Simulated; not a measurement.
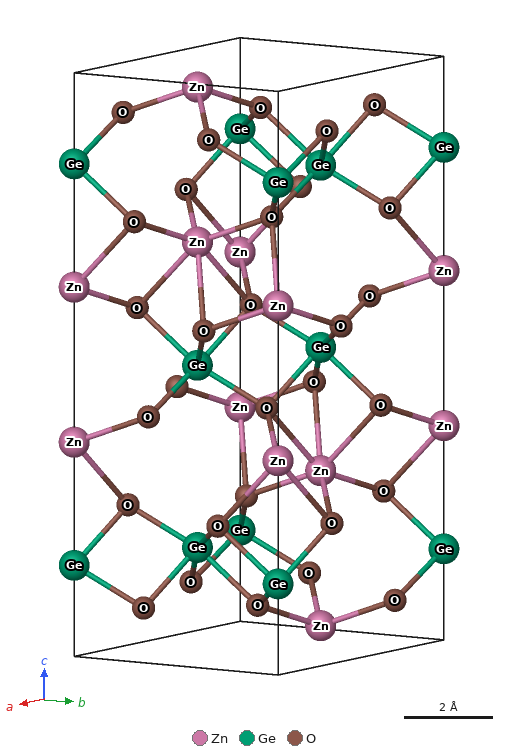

This ball-and-stick model is shown from a general direction. The conventional unit cell is outlined; an atom on or near a face, edge or corner is repeated at each equivalent position.

ZnGeO3, space group R-3 (No. 148), a = 4.96 Å, b = 4.96 Å, c = 13.79 Å, α = 90.00°, β = 90.00°, γ = 120.00°.

Method used: DFT, PBE with spin-orbit coupling, plane waves, PAW. It ran with 420 eV cutoff, k-points about 0.26 Å⁻¹ apart, no moments seeded, so the run stays non-magnetic, spinor wavefunctions.

How large a gap does the method give, if there is one?

Answer. A semiconductor at this level, with a gap of 2.59 eV, indirect; the smallest direct gap is 2.76 eV.

What is the computed pressure?

Answer. The computed pressure is 10.8 GPa (compressed: it would expand).

The cell started as a structure listed in the Materials Project. Earlier steps of the study, as a rule a relaxation of our own, may have changed the cell and positions, so they can lie some per cent off the listed ones. It was run through an electronic-structure code as a DFT input.

At this level of theory the run's own cell isn't at rest (compressed, at 11 GPa), so its distances can differ from those at equilibrium, the more so the softer the solid.

Time and hardware: the run behind this (10 atoms in its input) took 57 s of wall time on 4 threads of Intel Xeon at 2.5 GHz (Skylake/Cascade Lake), with a peak memory of 1.3 GiB. Launch command: `dft run input.yaml --threads 4 --pin off --max-ram 6451MiB --backend cpu --events-out ev --progress --plain --runs-dir out`. The host was shared with other jobs. The program was a development build.
